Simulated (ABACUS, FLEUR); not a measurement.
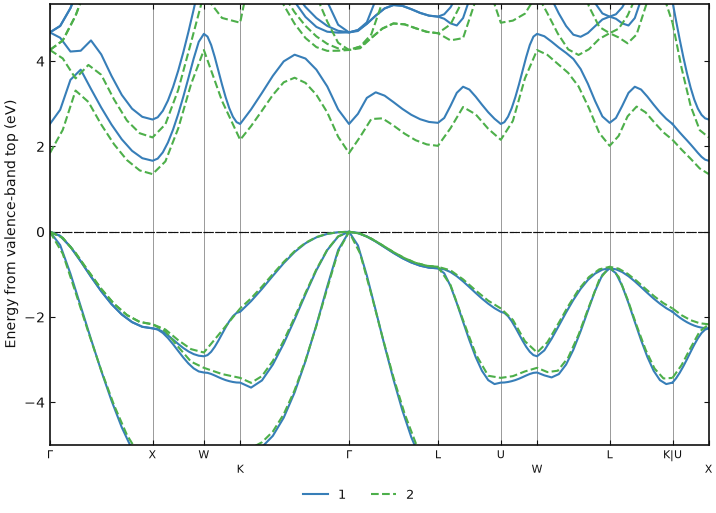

Band structures of zincblende AlAs, space group F-43m (No. 216), 2 atoms in the primitive cell (cubic a = 5.661 Å), by two methods on the same cell. Each is counted from its own valence-band top.

Which curve is which? The methods: LDA (FLEUR), SCAN (ABACUS).

1 is SCAN (ABACUS); 2 is LDA (FLEUR). SCAN (ABACUS) gives a gap of 1.67 eV along the path and LDA (FLEUR) gives a gap of 1.35 eV along the path.

Settings. SCAN (ABACUS): SG15 ONCV 1.2 PBE, no spin polarisation, no spin-orbit coupling, 1320 eV cutoff, Fermi-Dirac smearing of 0.05 eV (ABACUS 3.10.1). LDA (FLEUR): all-electron, no spin polarisation, no spin-orbit coupling, 8×8×8 k mesh, Fermi-Dirac smearing of 0.05 eV (FLEUR).

The two runs differ in program as well. Spin-orbit coupling is left out, which matters for As. LDA, GGA and most meta-GGA functionals understate gaps. SCAN (ABACUS): the density is read from an earlier self-consistent run, whose mesh may be coarse. SCAN (ABACUS): the potentials were made for another functional.

Wall-clock times with 2 atoms in the input: LDA band structure in FLEUR, 4.8 min on one thread of Intel Xeon at 2.5 GHz (Skylake/Cascade Lake). The hosts were shared with other jobs, which can slow a run.
